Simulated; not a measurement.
## Single-point calculation of WN₂

System: WN₂ (R-3m, 3 atoms in the cell).
Method: DFT PBE+D3(BJ), scalar-relativistic, plane waves, PAW, no spin polarisation.

The structure derives from an entry of the Crystallography Open Database. Figures and captions count atoms from 1; the log counts them from 0 in places.

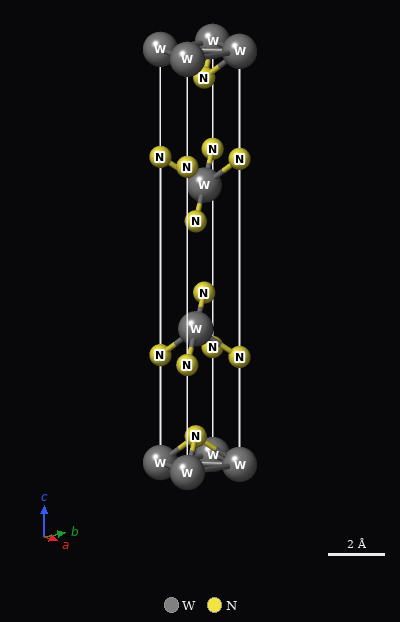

Figure 1. The input geometry (ball-and-stick view of the cell 3 times as large as that of the calculation, set on its symmetry axes, seen slightly off an axis).

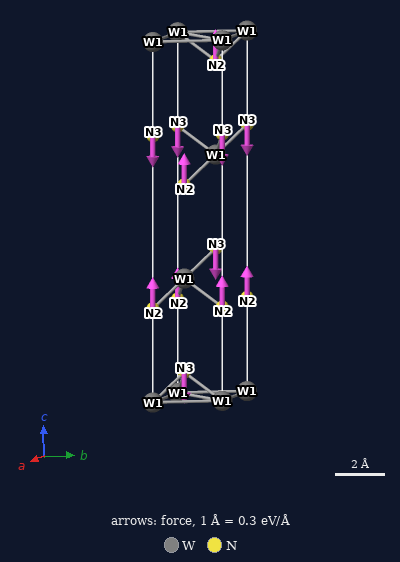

Figure 2. Forces on the atoms as pink arrows (ball-and-stick view of the cell 3 times as large as that of the calculation, set on its symmetry axes, seen at an oblique angle; atoms are numbered from 1 in the order of the input). The largest act on N2, N3 (0.40 eV/Å). The geometry is not a stationary point of this energy.

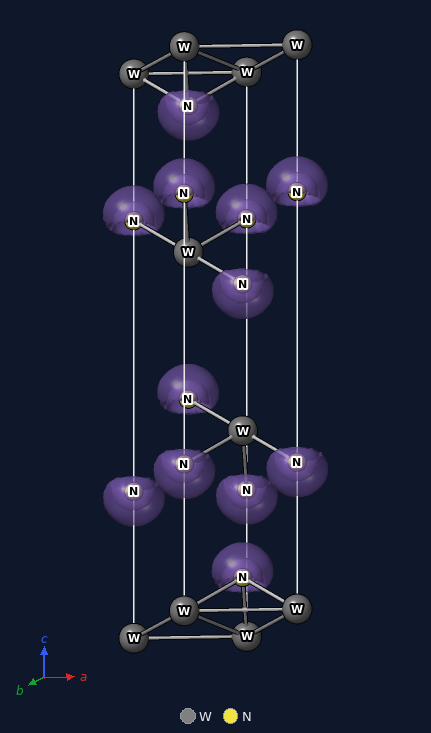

Figure 3. Isosurface of the ELF at 0.8 (purple), seen at an oblique angle. Core shells and regions of very low density are left out. Sticks mark near contacts. The outline is the cell set on symmetry axes. Profiles from the grid: W–N (2.01 Å): the ELF peaks at about 0.80 in the valence shell of N, 0.6 Å from its nucleus, and drops to about 0.25 between the two atoms. W–W (2.92 Å): the ELF is about 0.25 at the midpoint. The fields are those of the smooth PAW valence density.

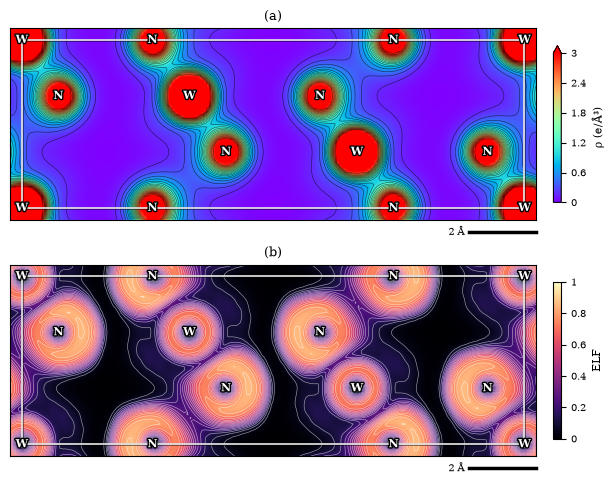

Figure 4. (a) valence charge density (pseudo); (b) ELF on the (110) plane of the conventional cell. The section cuts through W and N sites. W–N (2.01 Å): ρ at the midpoint is about 0.95 e/Å³; the ELF peaks at about 0.80 in the valence shell of N, 0.6 Å from its nucleus, and drops to about 0.25 between the two atoms. Away from the nuclei the density in this plane falls to 0.009 e/Å³ at its lowest. The strong features right at W lie inside the PAW spheres (semicore, d or f shells) and say nothing about bonding.

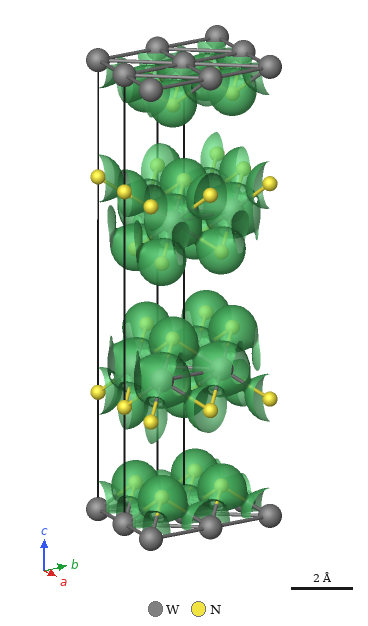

Figure 5. Isosurface of the valence electron density at 0.8 e/Å³ (green), seen slightly off an axis. Sticks mark near contacts. The outline is the cell set on symmetry axes. At this value the density is joined into sheets; it holds about 70 % of the electrons treated as valence (semicore included). It is pinched off along the W–W (2.92 Å) contacts. On the grid the lowest density along these lines, outside the cores, is 0.91 e/Å³ (W–N, 2.01 Å) and 0.36 e/Å³ (W–W, 2.92 Å).

The input that produced these results follows, with the program's output.

**Input**
```yaml
crystal:
  lattice:
    - [1.4580369487, 0.8417980248, 5.0375176578]
    - [-1.4580369487, 0.8417980248, 5.0375176578]
    - [0.0, -1.6835960497, 5.0375176578]
  atoms:
    - { symbol: W, position: [0.0, 0.0, 0.0] }
    - { symbol: "N", position: [0.2601709839, 0.2601709839, 0.2601709839] }
    - { symbol: "N", position: [0.7398290161, 0.7398290161, 0.7398290161] }
basis:
  ecutwfc: 520.0
kpoints:
  mp_grid: { grid: [15, 15, 15] }
hamiltonian:
  xc: pbe
  dispersion: d3bj
scf:
  occupations: { method: gaussian, width: 0.03 }
output:
  forces: true
  stress: true
  eigenvalues: true
  write_density: true
  write_potential: true
  elf: true
  volumetric_format: npy
```

Launched with:
```bash
dft run input.yaml --threads 1 --pin off --max-ram 2048MiB --backend cpu --events-out ev --progress --plain --runs-dir out
```

**Output**
```
basis.fft_grid_basis auto: the FFT boxes are laid along the combinations [[1, -1, 0], [0, 1, 0], [0, -1, 1]] of the cell's own vectors, 2.916, 5.311 and 2.916 Å long. The dense box has 24×40×24 points. Along the cell's own vectors, as sized, it would have 40×40×40, 2.78 times as many. Of the 12 symmetry operations that the crystal satisfies within crystal.symmetry.tolerance (time reversal apart; of a slab, those that keep its plane) the dense box along the cell's own vectors carries 12, and the one as laid loses 8 of those. basis.fft_grid_basis: typed keeps the cell's own vectors: state it where this run's energies or levels are differenced outside the engine with another run's, or held beside a run that keeps those vectors. Those combinations have planes normal to reciprocal vector 3, as the cell's own vectors have. Each planar average written beside output.write_density, output.write_potential has a row for each plane of the box: 24. The volumetric files lie along those combinations, not along the cell's own vectors: a cube or XSF file states them, and fields.json those of NumPy files.
Engine: dft, x86_64-unknown-linux-gnu
Pseudopotentials: kind: paw
Pseudopotential: W, paw, valence charge 14, recommended cutoff 420 eV (normal), W.paw
Pseudopotential: N, paw, valence charge 5, recommended cutoff 420 eV (normal), N.paw
Functional definition: PBE
  parameter kappa = 0.804
  parameter beta = 0.06672455060314922
  exchange = pbe_x(kappa = kappa, mu = beta*pi^2/3)
  correlation = pbe_c(beta = beta)
Crystal: 3 atoms, lattice volume = 37.097 Å³
Basis set: ecut = 520 eV, 1039 PW (Γ), FFT grids on a1−a2, a2, −a2+a3, exchange–correlation on 48×80×48 points (8 copies of the dense FFT grid, shifted against one another)
Bands: 16, of which v1, the nominal top of the filled ones, is band 12 counted from 1 (11 counted from 0)
Symmetry: 12 space group operations
Space group: R-3m (ITA 166), of the structure as read, at distance tolerance 3.3e-5 Å
k-points: 344 of 3375
Non-local potential: W, projectors of the file, l = 0: 3, l = 1: 2, l = 2: 2, l = 3: 1
Non-local potential: N, projectors of the file, l = 0: 2, l = 1: 2, l = 2: 1
PAW form: soft (Blöchl's): semilocal exchange-correlation on the pseudo side does not see the compensation charge
PAW one-centre angular grid: W, 590 points (default); XC on 64 Gauss nodes
PAW one-centre angular grid: N, 110 points (default); XC on 64 Gauss nodes
Initial density: superposition of atomic densities (neutral atoms: chi_scale 0, normalization atom), corrected by the library's trained network
Initial wavefunctions: pseudopotential atomic-orbital guess
Functional: x = pbe(κ = 0.804, μ = 0.2195149727645171), c = pbe(β = 0.06672455060314922)
SCF iter   1: F=—  HF=-11153.028518 eV  |F-HF|=—  |Δ(HF+E_count)|=         —  Δρ=8.33e-3  dr2=3.71e-2  ethr=1.77e-3  ⟨swp⟩=6.1  Hψ=31835  notcnv=0
preconditioner: auto → none  [insulator: Δε(μ)=0.485 eV  Ē_g=10.042 eV  σ=0.030 eV  W_gap=1.00  n_scr=10 (ndim 8)  ℏωp=24.4 eV  f_vac=0.109  D(μ)=0.00/eV (n_scr^D=0)  ε∞_Penn≈6.9]
SCF iter   2: F=—  HF=-11153.030246 eV  |F-HF|=—  |Δ(HF+E_count)|=   1.73e-3  Δρ=9.86e-3  dr2=5.31e-2  ethr=1.54e-4  ⟨swp⟩=3.1  Hψ=12317  notcnv=0
SCF iter   3: F=—  HF=-11153.022305 eV  |F-HF|=—  |Δ(HF+E_count)|=   7.94e-3  Δρ=3.60e-3  dr2=5.59e-3  ethr=1.54e-4  ⟨swp⟩=2.1  Hψ=9068  notcnv=0
SCF iter   4: F=—  HF=-11153.021548 eV  |F-HF|=—  |Δ(HF+E_count)|=   7.57e-4  Δρ=1.06e-3  dr2=2.47e-4  ethr=2.33e-5  ⟨swp⟩=2.1  Hψ=8038  notcnv=0
SCF iter   5: F=—  HF=-11153.021591 eV  |F-HF|=—  |Δ(HF+E_count)|=   4.21e-5  Δρ=1.51e-4  dr2=2.76e-6  ethr=1.03e-6  ⟨swp⟩=2.2  Hψ=7939  notcnv=0
SCF iter   6: F=—  HF=-11153.021600 eV  |F-HF|=—  |Δ(HF+E_count)|=   9.94e-6  Δρ=2.96e-5  dr2=2.98e-7  ethr=1.15e-8  ⟨swp⟩=2.3  Hψ=9185  notcnv=0
SCF iter   7: F=-11153.021600 eV  HF=-11153.021600 eV  |F-HF|=2.38e-10  |Δ(HF+E_count)|=   1.85e-8  Δρ=3.98e-6  dr2=3.24e-9  ethr=4.17e-10  ⟨swp⟩=12.6  Hψ=46331  notcnv=0
SCF 1 converged in 7 iterations: F = -11153.021600 eV  dr2 = 3.24e-9
  greatest PAW one-centre occupation: 1.000 electrons in one spin orbital (limit 2), on the W atom at site 0 (counted from 0), in its partial waves of l = 0
SCF converged after 7 iterations
Free energy (F): -11153.021600 eV
Harris-Foulkes:  -11153.021600 eV  (|F-HF|=2.38e-10)
Internal energy: -11153.021600 eV  (E = F + TS)
E sigma→0 (E₀):  -11153.021600 eV
Fermi energy:    11.324348 eV
--- Per-component energies (eV) ---
  E_band       = -218.125882
  E_kinetic    = 710.086918
  E_local      = -1889.667659  (includes V_loc(G=0)·N_el)
  E_nonlocal   = 90.293225
  E_hartree    = 711.639385
  E_xc         = -386.593592
  E_vxc        = -390.631162  (∫ρ·V_xc dr)
  E_paw        = -8815.630904  (= ΣΔE_a)
  E_vpaw       = -161.484217  (= ΣTr[D̂ρ^β])
  E_aug_tail   = -0.000022  (compensation charges beyond the density's cutoff)
  E_ewald      = -1572.386386
  E_disp       = -0.762565  (pairwise vdW)
  E_smearing   = -0.000000  (= −TS)
  E_closure    = 0.000000  (closes the sum)
  Σ components = -11153.021600   (vs F -11153.021600, Δ=0.00e0)
--- Forces (eV/Å), atoms counted from 1 ---
  atom   1  W      0.00000000     0.00000000     0.00000000
  atom   2  N      0.00000000    -0.00000000     0.39940171
  atom   3  N      0.00000000     0.00000000    -0.39940171
  max |Σ_I F_I| component: 1.85e-17 eV/Å
--- Stress (GPa, compression-positive) ---
       15.138100       0.000000      -0.000000
        0.000000      15.138100       0.000000
       -0.000000       0.000000      -5.342954
  P = ⅓ Tr σ = 8.3111 GPa (83.111 kbar)
--- Band table (eV; the first three rows and the last of 344) ---
  k-point 0: bands = ["-63.8322", "-28.0739", "-27.7840", "-27.7840", "-5.3502", "-1.7803", "4.5901", "5.5283", "5.5283", "10.6112", "11.0634", "11.0634", "11.5137", "11.5137", "14.1720", "18.9196"]
  k-point 1: bands = ["-63.8297", "-28.0669", "-27.8238", "-27.7925", "-5.2337", "-1.8685", "4.6968", "5.5188", "5.6154", "10.2805", "10.5008", "10.7438", "11.9743", "12.1114", "14.2046", "18.6379"]
  k-point 2: bands = ["-63.8224", "-28.0473", "-27.9348", "-27.8166", "-4.9036", "-2.1035", "4.9642", "5.5579", "5.8533", "9.1818", "9.8696", "10.9571", "12.2890", "12.8439", "14.3196", "18.1831"]
  k-point 343: bands = ["-63.8297", "-28.0675", "-27.8238", "-27.7925", "-5.1158", "-2.1414", "5.4386", "5.5601", "5.6295", "9.3119", "10.2769", "10.4725", "11.9233", "12.0974", "14.7671", "18.6376"]
```

**Summary**

```json
{"quantity": "outcome", "value": "converged"}
{"quantity": "space group (tolerance 0.01 Å)", "value": "R-3m (166)"}
{"quantity": "electrons treated", "value": "24"}
{"quantity": "free energy", "value": "−11153.0216 eV"}
{"quantity": "Fermi energy", "value": "11.324 eV"}
{"quantity": "gap on the k-point mesh", "value": "0.38 eV"}
{"quantity": "pressure", "value": "8.31 GPa"}
{"quantity": "largest force (length of the vector)", "value": "0.399 eV/Å"}
{"quantity": "hardware", "value": "1 thread of AMD EPYC (Zen 5), 32 GiB of memory available, shared host"}
{"quantity": "wall time", "value": "6.4 s"}
{"quantity": "peak memory", "value": "0.52 GiB"}
```

Spin–orbit coupling is left out, which matters for W.
